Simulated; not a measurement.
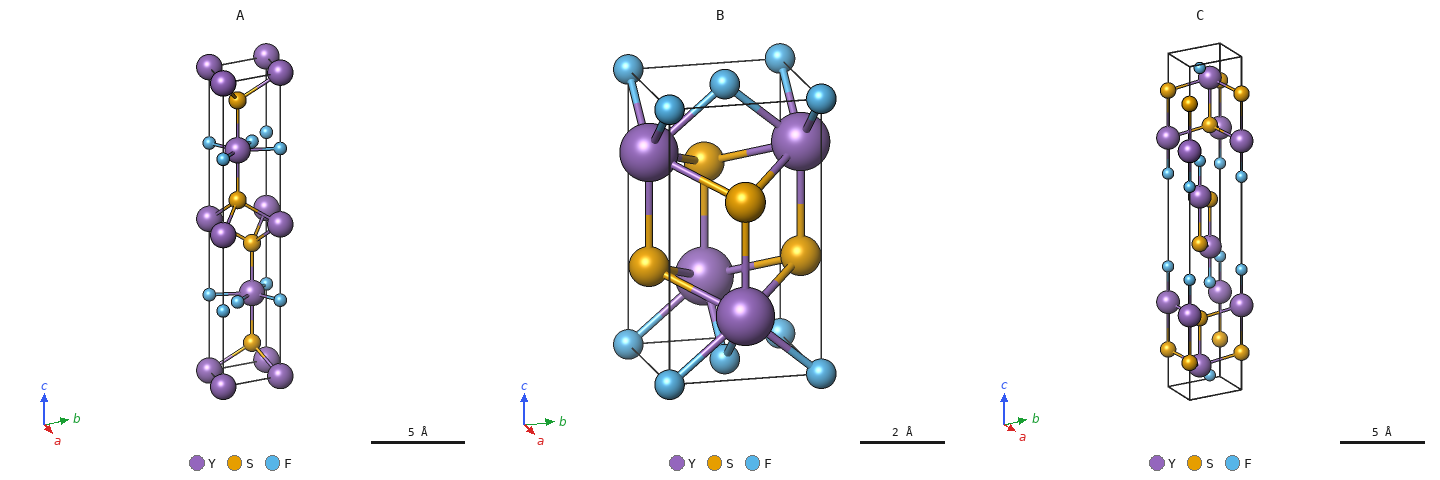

Three structures of YSF, each relaxed to rest (conventional cells in solid outline, small ones repeated, each panel with its own scale). Method: DFT PBE, scalar-relativistic, plane waves, PAW, without spin polarisation.

Question: What are the structures shown?

Answer: A: 12 atoms a cell on a primitive hexagonal lattice, P6_3/mmc; B: PbFCl type, P4/nmm; C: 18 atoms a cell on a rhombohedral (trigonal R) lattice, R-3m.

Question: Which of these is lowest in energy, and how far above it do the others lie?

Answer: B, then A (+23 meV/atom) and C (+131 meV/atom), energies at zero smearing.

Question: Collect the results in a table.

Answer:
| panel | structure | E − E(lowest) (meV/atom) | volume (Å³/atom) | gap (eV) |
| --- | --- | --- | --- | --- |
| B | P4/nmm | 0 | 16.4 | 1.33 |
| A | P6_3/mmc | 23 | 20.0 | 2.58 |
| C | R-3m | 131 | 19.9 | 3.08 |

Some of these may be structure types tried for this composition rather than known phases, and the most stable form need not be among them. Gaps are taken on the k-mesh, the band path or extra points of each run.

Cost: 3 timed runs behind this (PBE cell relaxation; inputs of 6 to 12 atoms) took 10 s to 1.7 min of wall time each, on one thread of AMD EPYC 7R43 (Zen 3) or Arm Neoverse V1. The hosts were shared, so the times are rough. The program was a development build.
